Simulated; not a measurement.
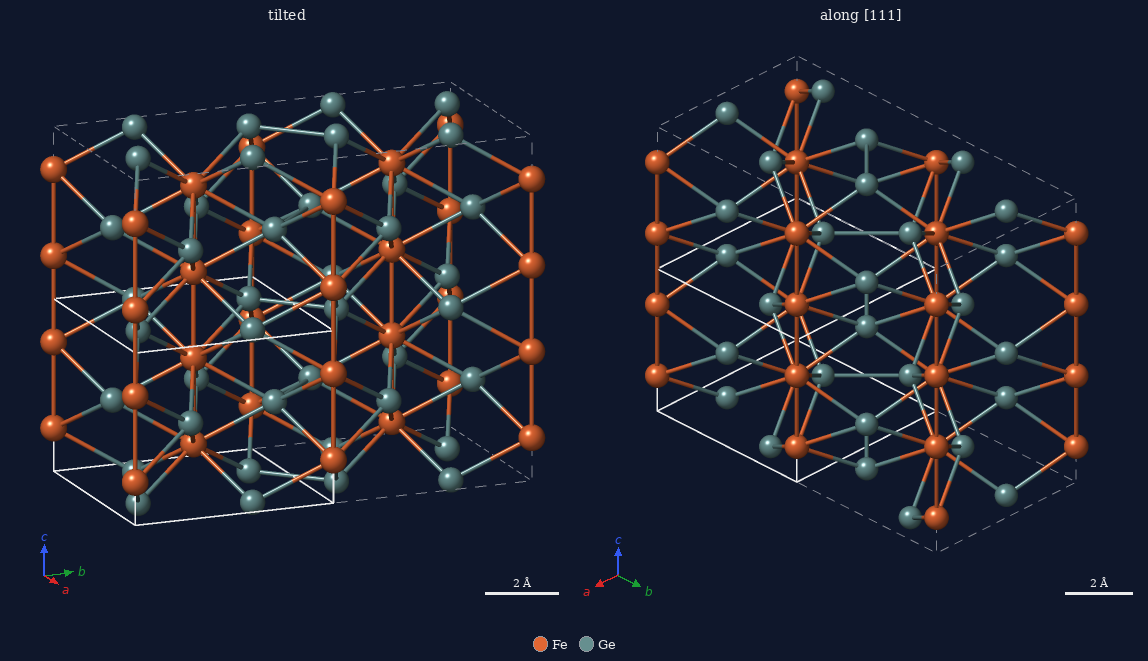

Crystal structure, ball-and-stick style, seen slightly off an axis and along [111]. The structure is repeated 1×2×2 times; solid lines mark one conventional unit cell. Cell: a = 5.911 Å, b = 5.911 Å, c = 4.941 Å, α = 90.00°, β = 90.00°, γ = 90.00°.

Chemical formula FeGe$_{2}$. Space group I4/mcm (No. 140), lattice body-centred tetragonal. Cell content 4 Fe, 8 Ge; Z = 4. Around each Fe lie eight Ge and two Fe (about 2.6 Å to Ge, 2.5 Å to Fe). Ge bonds to four Fe and one Ge (about 2.6 Å to Fe, 2.6 Å to Ge). The bonds build a three-dimensional framework.

The cell started as a structure listed in the Materials Project. This is the structure after a relaxation with the program, DFT PBE, scalar-relativistic, plane waves, PAW.

Timing: the PBE cell relaxation behind this (6 atoms in its input) took 2.5 min on one thread of Intel Xeon 6975P-C (Granite Rapids), with a peak memory of 0.96 GiB. The host was shared with other jobs. The program was a development build.
